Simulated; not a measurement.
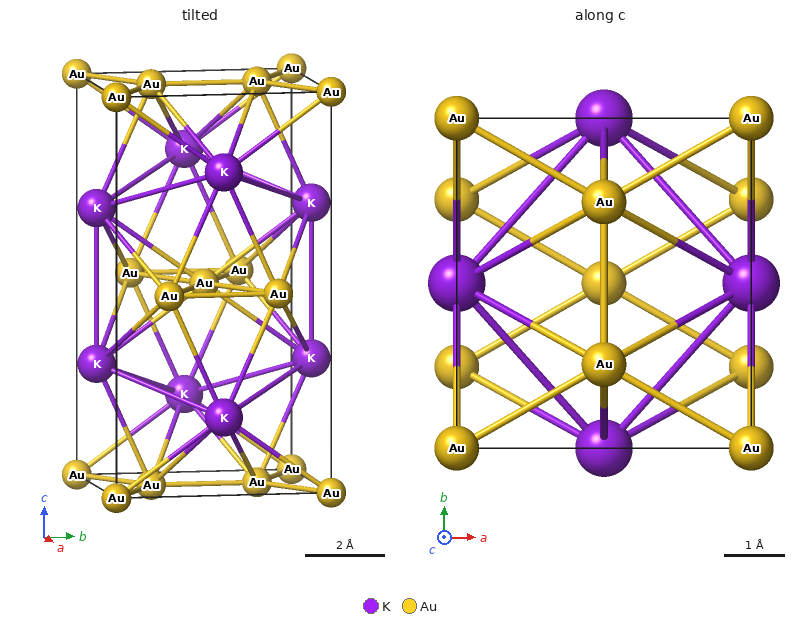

View slightly off an axis and along the c axis, drawn as a ball-and-stick model. The edges of the conventional unit cell are marked. Cell: a = 4.96 Å, b = 5.56 Å, c = 10.24 Å, α = 90.00°, β = 90.00°, γ = 90.00°.

The initial geometry was a structure as deposited in the Crystallography Open Database. Earlier steps of the study may have refined or changed the cell and positions. A calculation with the program used it as input.

**State composition, symmetry and coordination.**

The structure is one of K2Au3. Space group Immm (No. 71), lattice body-centred orthorhombic. Cell content: 4 K, 6 Au, that is 2 formula units. The coordination, counted out to bonding distance, is K 13 and Au 8 to 10 (mean 9.3).

Run with DFT PBE, scalar-relativistic, plane waves, PAW and these settings: plane waves up to 420 eV, k-points about 0.17 Å⁻¹ apart, Gaussian smearing of 0.1 eV, no spin polarisation.

**How large a gap does the method give, if there is one?**

No gap: in this calculation bands cross the Fermi level.

**Predict the Bader charges.**

K +0.75 e; Au -0.50 e.

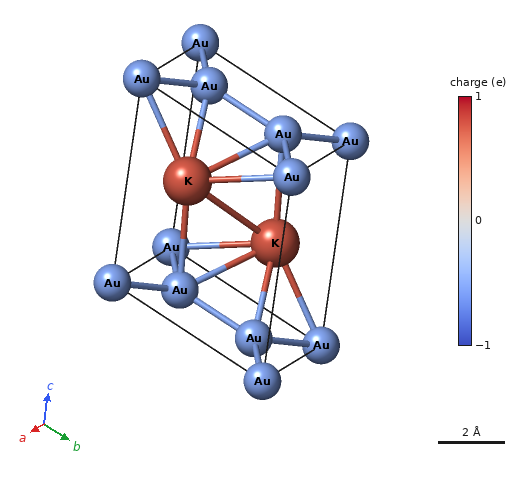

The atoms coloured by those charges. The run's cell of 5 atoms is drawn in a reduced setting, so axes and origin can differ from the first picture.

**Does the calculation find this structure at rest?**

Yes. All forces vanish to within 0.01 eV/Å. The pressure is 0.0 GPa, close to zero.

Cost: the PBE single point behind this (5 atoms in its input) took 4.7 min of wall time on one thread of Arm Neoverse V1. The command was `dft run input.yaml --threads 1 --pin off --max-ram 2560MiB --backend cpu --events-out ev --progress --plain --runs-dir out`. The host was shared with other jobs. The program was a development build.
